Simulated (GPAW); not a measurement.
System: Co (space group P6_3/mmc).

Computed with GPAW 26.7.0: PAW DFT in plane waves, on a grid or in atomic orbitals, collinear spins; energies at scaled volumes of the given cell, shape and fractions fixed, counted from the fit's minimum, third-order Birch-Murnaghan fit. All runs: collinear spin.

- occupations: Fermi–Dirac
- smearing width: 0.05 eV
- wave cutoff: 600 eV

Settings that differ: LDA: k mesh 8×8×3, potentials GPAW-PAW-data-sets-(gpaw-data-1.2.1); r2SCAN: k mesh 10×10×6, potentials GPAW-PAW-data-sets-(gpaw-data-1.2.1); PBEsol: k mesh 12×12×7, potentials PAW-data-sets-made-by gpaw-setup-for-the-functional.

What does the calculation give for the pressure against volume, with one curve for each functional? The cases: LDA; r2SCAN; PBEsol.

The fitted equilibrium volumes, smallest first, are LDA 10.179, PBEsol 10.464, r2SCAN 10.703 Å³/atom. The fitted bulk moduli, smallest first, are PBEsol 234.8, r2SCAN 235.3, LDA 281.9 GPa. For LDA, the pressure falls from 2.22 GPa at volume 10.05 Å³/atom to −24.64 GPa at 11.33 Å³/atom, and changes sign near 10.13 Å³/atom. For r2SCAN, the pressure falls from 17.43 GPa at volume 10.00 Å³/atom to −12.15 GPa at 11.28 Å³/atom, and changes sign near 10.64 Å³/atom.

LDA:
| volume (Å³/atom) | pressure (GPa) |
| --- | --- |
| 10.05 | 2.22 |
| 10.26 | −3.72 |
| 10.47 | −9.01 |
| 10.69 | −13.66 |
| 10.90 | −17.80 |
| 11.12 | −21.45 |
| 11.33 | −24.64 |

r2SCAN:
| volume (Å³/atom) | pressure (GPa) |
| --- | --- |
| 10.00 | 17.43 |
| 10.21 | 10.94 |
| 10.43 | 5.10 |
| 10.64 | −0.11 |
| 10.85 | −4.67 |
| 11.07 | −8.64 |
| 11.28 | −12.15 |

PBEsol:
| volume (Å³/atom) | pressure (GPa) |
| --- | --- |
| 10.00 | 10.12 |
| 10.21 | 4.31 |
| 10.43 | −0.78 |
| 10.64 | −5.33 |
| 10.85 | −9.43 |
| 11.07 | −13.09 |
| 11.28 | −16.38 |

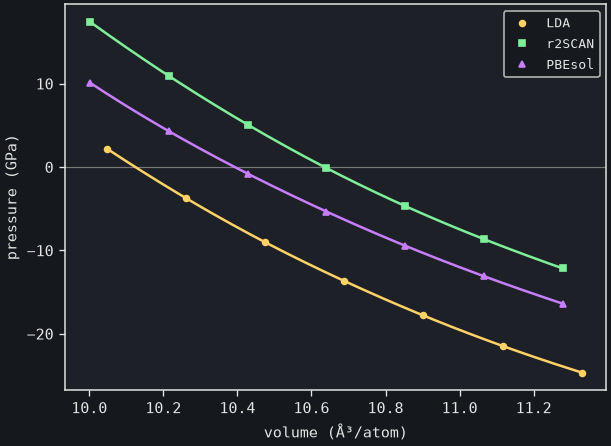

Keep in mind: coarse k mesh (LDA); the fit and the printed pressures may not fully agree, or the minimum may lie near the end of the range (r2SCAN); the atomic fractions, and in a volume scan the shape, are frozen while scaling, which makes layered, chain and framework solids too stiff.

Wall time of the runs: r2SCAN equation of state (2 atoms), 3.8 min on 4 MPI ranks of Arm Neoverse V2; PBEsol equation of state (2 atoms), 6.6 min on one thread of Intel Xeon Platinum 8375C (Ice Lake); LDA equation of state (4 atoms), 9.4 min on one thread of Arm Neoverse V1. The times give a sense of scale, and aren't a controlled comparison. The hosts were shared with other jobs.
